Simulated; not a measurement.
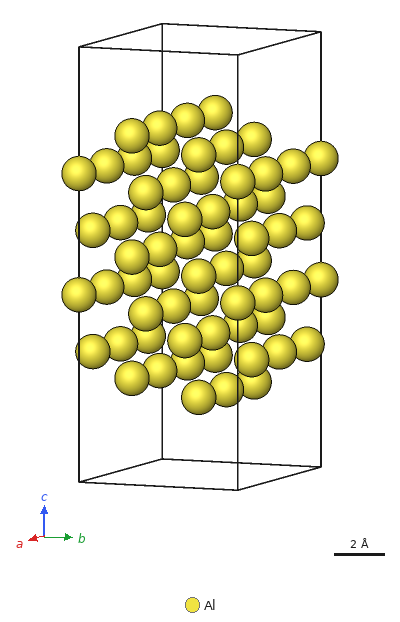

*The structure as given in the input (spheres-only view of the 3 × 1 repeat of the cell, with the vacuum cut short, seen slightly off an axis).*

# Single-point calculation, with input and output: Al

System: Al (slab, 14 atoms in the cell).
Method: DFT PBEsol, scalar-relativistic, plane waves, PAW, no spin polarisation.

The structure derives from an entry of the Crystallography Open Database. It belongs to a series of runs on one base structure; here: (2 1 1) slab cut from the bulk. Figures and captions count atoms from 1; the log counts them from 0 in places.

**Log**
```
Engine: dft, aarch64-unknown-linux-gnu
Pseudopotentials: kind: paw
Pseudopotential: Al, paw, valence charge 3, recommended cutoff 420 eV (normal), Al.paw
Functional definition: PBEsol
  exchange = pbesol_x
  correlation = pbesol_c
Crystal: 14 atoms, lattice volume = 506.666 Å³
Basis set: ecut = 420 eV, 9931 PW (Γ), exchange–correlation on 40×96×360 points (8 copies of the dense FFT grid, shifted against one another)
Bands: 35, of which v1, the nominal top of the filled ones, is band 21 counted from 1 (20 counted from 0)
Symmetry: 2 space group operations
k-points: 21 of 60 (time reversal used)
Non-local potential: Al, projectors of the file, l = 0: 2, l = 1: 2, l = 2: 1
PAW form: soft (Blöchl's): semilocal exchange-correlation on the pseudo side does not see the compensation charge
PAW frozen core: Al, regenerated for the run's functional, and the local potential with it (the file was generated under x = pbe(κ = 0.804, μ = 0.2195149727645171), c = pbe(β = 0.06672455060314922))
PAW one-centre angular grid: Al, 110 points (default); XC on 64 Gauss nodes
Initial density: superposition of atomic densities (neutral atoms: chi_scale 0, normalization atom), corrected by the library's trained network
Initial wavefunctions: pseudopotential atomic-orbital guess
Functional: x = pbesol(κ = 0.804, μ = 0.12345679012345678), c = pbesol(β = 0.046)
SCF iter   1: F=—  HF=-7340.912824 eV  |F-HF|=—  |Δ(HF+E_count)|=         —  Δρ=1.29e-3  dr2=4.09e-2  ethr=1.77e-3  p=0.000 e·Å  D=8.50e-16 V/Å  ΔV_dip=-0.00 eV  dr2_dipole=1.24e-7  V_vac-E_F(+/−)=4.11/4.11 eV  ⟨swp⟩=12.6  Hψ=5197  notcnv=0  defer=7
efield: sawtooth ramp at fractional position 0.9800 (placed from the atoms, in the widest stretch of the axis that holds none; the zero of the levels goes with the place), width 0.0400; the density the first Hamiltonian is built on has a dipole p = 0.000 e·Å; the dipole correction subtracts the counter field D = 8.50e-16 V/Å, which shifts the + side's vacuum level by -0.00 eV against the − side's; the planar-averaged density in the ramp window peaks in size at 1.5e-5 e/Å³
preconditioner: auto → LDOS  [metal: Δε(μ)=0.030 eV  Ē_g=6.429 eV  σ=0.100 eV  W_gap=0.17  n_scr=40 (ndim 8)  ℏωp=10.7 eV  f_vac=0.439  D(μ)=6.40/eV (n_scr^D=30)  β→1.0]
SCF iter   2: F=—  HF=-7340.912682 eV  |F-HF|=—  |Δ(HF+E_count)|=   1.42e-4  Δρ=3.96e-4  dr2=1.69e-3  ethr=9.74e-5  p=-0.000 e·Å  D=-7.26e-6 V/Å  ΔV_dip=0.00 eV  dr2_dipole=1.81e-7  V_vac-E_F(+/−)=4.22/4.22 eV  ⟨swp⟩=2.6  Hψ=1366  notcnv=0  defer=49
SCF iter   3: F=—  HF=-7340.912770 eV  |F-HF|=—  |Δ(HF+E_count)|=   8.81e-5  Δρ=1.39e-4  dr2=3.77e-4  ethr=4.02e-6  p=-0.000 e·Å  D=-1.16e-6 V/Å  ΔV_dip=0.00 eV  dr2_dipole=5.13e-10  V_vac-E_F(+/−)=4.22/4.21 eV  ⟨swp⟩=2.3  Hψ=1124  notcnv=0  defer=49
SCF iter   4: F=—  HF=-7340.912725 eV  |F-HF|=—  |Δ(HF+E_count)|=   4.51e-5  Δρ=2.46e-5  dr2=6.39e-6  ethr=8.99e-7  p=-0.000 e·Å  D=-8.12e-8 V/Å  ΔV_dip=0.00 eV  dr2_dipole=2.19e-10  V_vac-E_F(+/−)=4.22/4.22 eV  ⟨swp⟩=2.6  Hψ=1087  notcnv=0  defer=49
SCF iter   5: F=—  HF=-7340.912725 eV  |F-HF|=—  |Δ(HF+E_count)|=   4.38e-7  Δρ=6.39e-6  dr2=4.93e-7  ethr=1.52e-8  p=-0.000 e·Å  D=-1.03e-7 V/Å  ΔV_dip=0.00 eV  dr2_dipole=3.38e-11  V_vac-E_F(+/−)=4.22/4.22 eV  ⟨swp⟩=2.7  Hψ=1218  notcnv=0  defer=49
SCF iter   6: F=-7340.912725 eV  HF=-7340.912725 eV  |F-HF|=5.59e-8  |Δ(HF+E_count)|=   2.25e-7  Δρ=1.80e-6  dr2=3.05e-8  ethr=2.38e-10  p=0.000 e·Å  D=5.45e-8 V/Å  ΔV_dip=-0.00 eV  dr2_dipole=1.34e-12  V_vac-E_F(+/−)=4.22/4.22 eV  ⟨swp⟩=19.2  Hψ=4907  notcnv=0
SCF 1 converged in 6 iterations: F = -7340.912725 eV  dr2 = 3.05e-8
  greatest PAW one-centre occupation: 0.488 electrons in one spin orbital (limit 2), on the Al atom at site 0 (counted from 0), in its partial waves of l = 0
SCF converged after 6 iterations
Free energy (F): -7340.912725 eV
Harris-Foulkes:  -7340.912725 eV  (|F-HF|=5.59e-8)
Internal energy: -7340.880413 eV  (E = F + TS)
E sigma→0 (E₀):  -7340.896569 eV
Entropy (-TS):   -0.032312 eV (-2.308 meV/atom)
Fermi energy:    1.333315 eV
Dipole field:    D = 0.000001 V/Å  (p = 0.000003 e·Å, saw-weighted, corrected)
Work function:   Φ+ = 4.2192 eV   Φ− = 4.2192 eV
Levels:          The Fermi level and band energies are counted from a zero that moves with the ramp; work functions are not
--- Per-component energies (eV) ---
  E_band       = -120.939599
  E_kinetic    = 310.820004
  E_local      = -10231.206278  (includes V_loc(G=0)·N_el)
  E_nonlocal   = 147.242132
  E_hartree    = 5051.507063
  E_xc         = -545.598761
  E_vxc        = -400.203020  (∫ρ·V_xc dr)
  E_paw        = -6365.869212  (= ΣΔE_a)
  E_vpaw       = -50.608191  (= ΣTr[D̂ρ^β])
  E_aug_tail   = -0.000035  (compensation charges beyond the density's cutoff)
  E_efield     = 0.000000  (sawtooth field / dipole correction)
  E_vefield    = 0.000000  (∫n·V_field dr)
  E_ewald      = 4291.956727
  E_core_change = 0.267946  (= ΣΔE_core)
  E_smearing   = -0.032312  (= −TS)
  E_closure    = 0.000000  (closes the sum)
  Σ components = -7340.912725   (vs F -7340.912725, Δ=0.00e0)
--- Forces (eV/Å), atoms counted from 1 ---
  atom   1  Al     0.00000000    -0.03784919     0.07461054
  atom   2  Al     0.00000000    -0.01452998     0.04741840
  atom   3  Al    -0.00000000     0.08212108    -0.23768012
  atom   4  Al     0.00000000    -0.05241011     0.09517541
  atom   5  Al     0.00000000     0.00775793     0.02035576
  atom   6  Al    -0.00000000     0.01288867    -0.01977125
  atom   7  Al     0.00000000     0.02362205    -0.02701258
  atom   8  Al    -0.00000000    -0.02362156     0.02701297
  atom   9  Al     0.00000000    -0.01288906     0.01977075
  atom  10  Al    -0.00000000    -0.00775828    -0.02035618
  atom  11  Al    -0.00000000     0.05241069    -0.09517650
  atom  12  Al     0.00000000    -0.08212181     0.23768039
  atom  13  Al     0.00000000     0.01453073    -0.04741833
  atom  14  Al    -0.00000000     0.03784939    -0.07460999
  max |Σ_I F_I| component: 7.27e-7 eV/Å
--- Stress (GPa, compression-positive) ---
       -1.188861      -0.000000      -0.000000
       -0.000000      -1.027478       0.046239
       -0.000000       0.046239      -0.008827
  P = ⅓ Tr σ = -0.7417 GPa (-7.417 kbar)
--- Band table (eV; the first three rows and the last of 21) ---
  k-point 0: bands = ["-9.6456", "-8.8794", "-7.7082", "-6.6424", "-6.6064", "-6.3214", "-5.9159", "-5.6549", "-4.9087", "-4.7631", "-3.9830", "-3.1617", "-3.1605", "-2.0258", "-1.3859", "-1.1346", "-0.4741", "0.9802", "0.9856", "1.8069", "2.0815", "2.0888", "2.7288", "2.9003", "3.2437", "3.3816", "3.7027", "4.1396", "4.3154", "5.0912", "5.1587", "5.3501", "5.6221", "5.8408", "5.9448"]
  k-point 1: bands = ["-9.5240", "-8.7607", "-7.7437", "-7.5516", "-6.9694", "-6.0811", "-5.7265", "-5.3221", "-4.6180", "-4.3562", "-3.9633", "-3.3039", "-2.5372", "-2.0406", "-1.5109", "-0.7146", "-0.2640", "-0.0553", "0.5078", "0.7865", "1.4599", "1.8647", "2.2573", "2.8602", "3.2922", "3.9017", "4.2965", "4.4952", "4.7337", "5.1835", "5.3772", "5.5219", "5.6879", "6.0949", "6.3960"]
  k-point 2: bands = ["-9.1606", "-8.5554", "-8.4105", "-7.7779", "-7.2765", "-6.5209", "-5.8028", "-4.8603", "-4.0232", "-3.7733", "-3.0679", "-2.9867", "-2.1116", "-2.0084", "-1.7315", "-1.3913", "-0.8115", "-0.2423", "-0.0480", "0.2116", "0.7581", "1.6095", "1.9853", "2.4586", "3.1764", "3.6577", "4.0974", "4.4946", "5.2717", "5.5319", "5.7879", "5.9142", "6.1752", "6.6085", "6.6599"]
  k-point 20: bands = ["-4.6743", "-4.6743", "-4.0933", "-4.0933", "-3.9459", "-3.9459", "-3.3358", "-3.3358", "-2.8514", "-2.8514", "-2.1219", "-2.1219", "-1.4262", "-1.4262", "-0.5367", "-0.5367", "0.1009", "0.1009", "0.7272", "0.7272", "1.3225", "1.3225", "1.4698", "1.4698", "2.0793", "2.0793", "2.5880", "2.5880", "2.6343", "2.6343", "3.0391", "3.0391", "3.5130", "3.5130", "4.1157"]
```

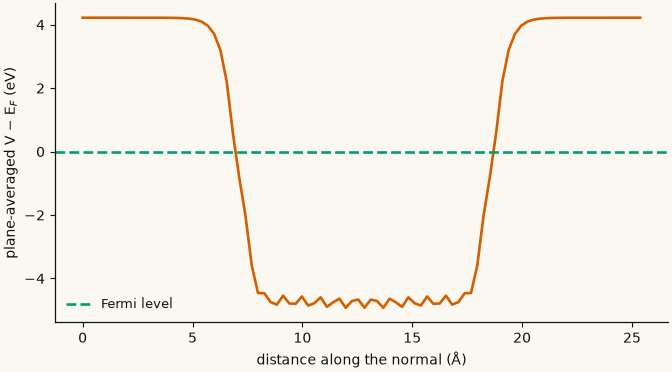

*Plane average of the electrostatic potential energy of an electron across the cell, from the Fermi level.*

The vacuum level lies 4.22 eV above the Fermi level.

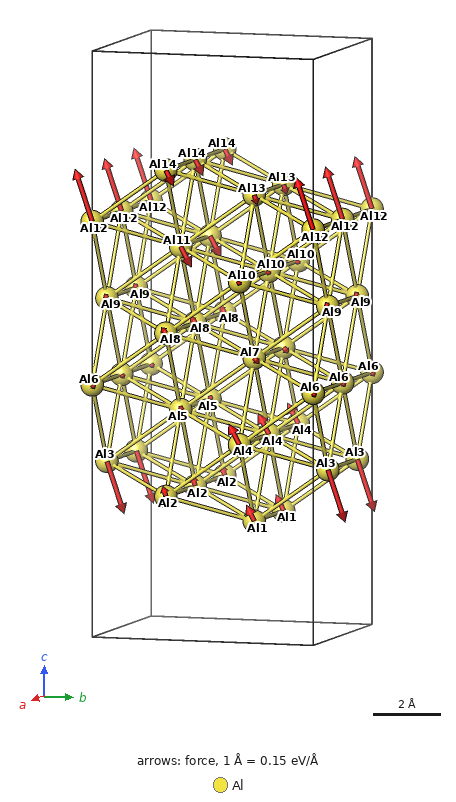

*Forces on the atoms as red arrows (ball-and-stick view of the 2 × 1 repeat of the cell, with the vacuum cut short, seen slightly off an axis; atoms are numbered from 1 in the order of the input).*

The largest act on Al3, Al12 (0.25 eV/Å); Al4, Al11 (0.11 eV/Å); Al1, Al14 (0.08 eV/Å). The geometry is not a stationary point of this energy.

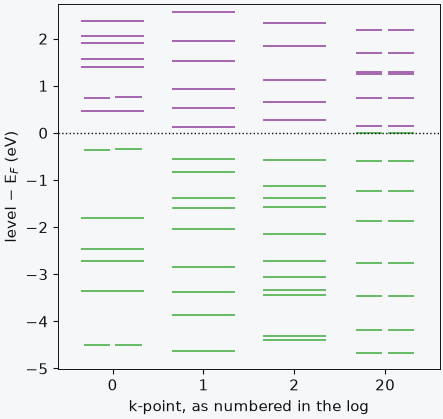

*Kohn–Sham levels near the Fermi level (dotted) at the few k-points that the log prints; levels within 0.02 eV of each other stand side by side.*

The system is metallic on the full mesh.

The run was set up as follows.

**Input**
```yaml
crystal:
  lattice:
    - [2.839427007, 0.0, 0.0]
    - [0.0, 6.955147329, 0.0]
    - [0.0, 0.0, 25.6557356544]
  atoms:
    - { symbol: Al, position: [0.5, 0.6666666667, 0.2923322917] }
    - { symbol: Al, position: [0.0, 0.3333333333, 0.3242811699] }
    - { symbol: Al, position: [0.5, 0.0, 0.3562300481] }
    - { symbol: Al, position: [0.0, 0.6666666667, 0.3881789263] }
    - { symbol: Al, position: [0.5, 0.3333333333, 0.4201278045] }
    - { symbol: Al, position: [0.0, 0.0, 0.4520766827] }
    - { symbol: Al, position: [0.5, 0.6666666667, 0.4840255609] }
    - { symbol: Al, position: [0.0, 0.3333333333, 0.5159744391] }
    - { symbol: Al, position: [0.5, 0.0, 0.5479233173] }
    - { symbol: Al, position: [0.0, 0.6666666667, 0.5798721955] }
    - { symbol: Al, position: [0.5, 0.3333333333, 0.6118210737] }
    - { symbol: Al, position: [0.0, 0.0, 0.6437699519] }
    - { symbol: Al, position: [0.5, 0.6666666667, 0.6757188301] }
    - { symbol: Al, position: [0.0, 0.3333333333, 0.7076677083] }
basis:
  ecutwfc: 420
kpoints:
  mp_grid: { grid: [12, 5, 1] }
hamiltonian:
  xc: pbesol
scf:
  occupations: { method: gaussian, width: 0.1 }
output:
  forces: true
  stress: true
  eigenvalues: true
efield:
  axis: 3
  dipole_correction: true
  ramp_width: 0.04
```

Launch command:
```bash
dft run input.yaml --threads 1 --pin off --max-ram 2560MiB --backend cpu --events-out ev --progress --plain --runs-dir out
```

**Summary**

- outcome: converged
- electrons treated: 42
- free energy: −7340.9127 eV
- work function, top face: 4.22 eV
- work function, bottom face: 4.22 eV
- Fermi energy: 1.333 eV
- gap on the k-point mesh: none (metallic)
- work function (upper face): 4.22 eV
- largest force (length of the vector): 0.251 eV/Å
- hardware: 1 thread of Arm Neoverse V2, 24 GiB of memory available, shared host
- wall time: 30 s
- peak memory: 0.63 GiB
